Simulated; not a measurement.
## Electronic structure of KI in real space

Input

```
crystal:
  lattice:
    - [2.4856454456, -4.3033639529, 0.0]
    - [2.4856454456, 4.3033639529, 0.0]
    - [0.0, 0.0, 8.6793136639]
  atoms:
    - { symbol: K, position: [0.5, 0.5, 0.5] }
    - { symbol: K, position: [0.5, 0.5, 0.0] }
    - { symbol: I, position: [0.8332197398, 0.1667802602, 0.25] }
    - { symbol: I, position: [0.1667802602, 0.8332197398, 0.75] }
basis:
  ecutwfc: 420
kpoints:
  mp_grid: { grid: [6, 6, 4] }
hamiltonian:
  xc: lda
scf:
  occupations: { method: gaussian, width: 0.02 }
output:
  forces: true
  stress: true
  eigenvalues: true
  write_density: true
  write_potential: true
  elf: true
  volumetric_format: npy
relax:
  adjacent_minimum: "off"
  f_tol: 0.005
  max_steps: 50
  cell: { stress_tol: 0.05 }
```

Command:

```sh
dft run input.yaml --threads 1 --pin off --max-ram 2560MiB --backend cpu --events-out ev --progress --plain --runs-dir out
```

Below, planes, directions and counts refer to the conventional cell (a = 4.70 Å, b = 4.70 Å, c = 8.30 Å, α = 90.00°, β = 90.00°, γ = 120.00°).

The fields are those of the relaxed geometry.

Space group P6₃/mmc; a cell that goes back to a database of computed crystals (as listed there, or changed since), not necessarily the ambient phase.

The calculation used an electronic-structure code, DFT LDA, scalar-relativistic, plane waves, PAW.

Core electrons are frozen (PAW), and the valence fields are smoothed inside the atomic spheres.

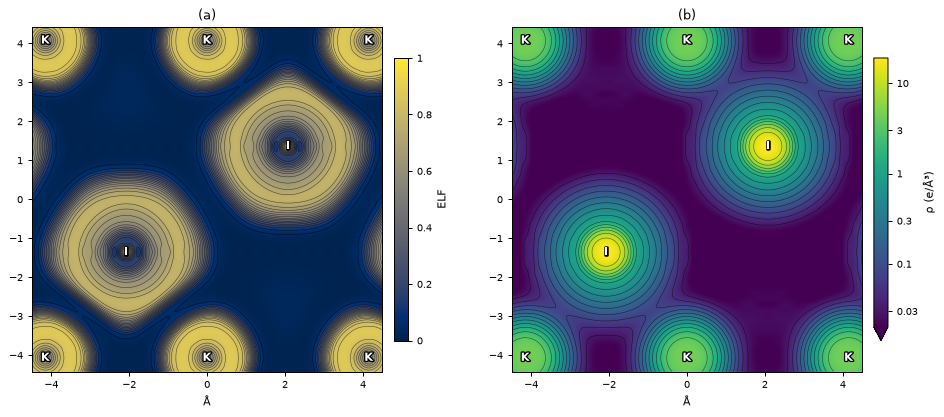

Figure 1. (a) ELF; (b) valence charge density (pseudo) on the (110) plane of the conventional cell.

> What do the fields say about this system?

- The section cuts through K and I sites.
- K–I (3.42 Å): the density is about 0.1 e/Å³ at the midpoint, with its minimum of 0.08 e/Å³ about 1.5 Å from K; the ELF peaks at about 0.80 in the valence shell of I, 1.3 Å from its nucleus, and drops to about 0.05 between the two atoms (an ionic contact with no shared pair).
- Between the atoms the lowest density in this plane is 0.005 e/Å³.
- The features right at K lie inside the PAW spheres, where the map follows smoothed inner orbitals and isn't to be read closely.

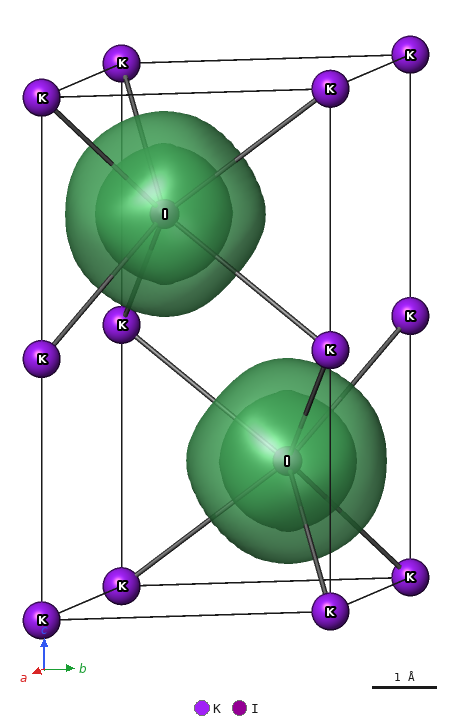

Figure 2. Isosurface of the ELF at 0.7 (green), seen slightly off an axis. Core shells and regions of very low density are left out. Sticks mark near contacts.

> Describe the localisation domains.

At this value the surface marks out two regions wrapped around I (the valence shell of each), counted in one cell of 4 atoms. Regions shared between cells count once.

> Does the calculation make it a metal, or give it a gap?

It is gapped, with a Kohn–Sham gap of 3.8 eV on the k-point mesh, an upper bound to the gap of this method.

Run time: the LDA cell relaxation behind this (4 atoms in its input) took 35 s (wall time) on one thread of Intel Xeon 6975P-C (Granite Rapids). The host was shared, so the time is rough. The program was a development build.
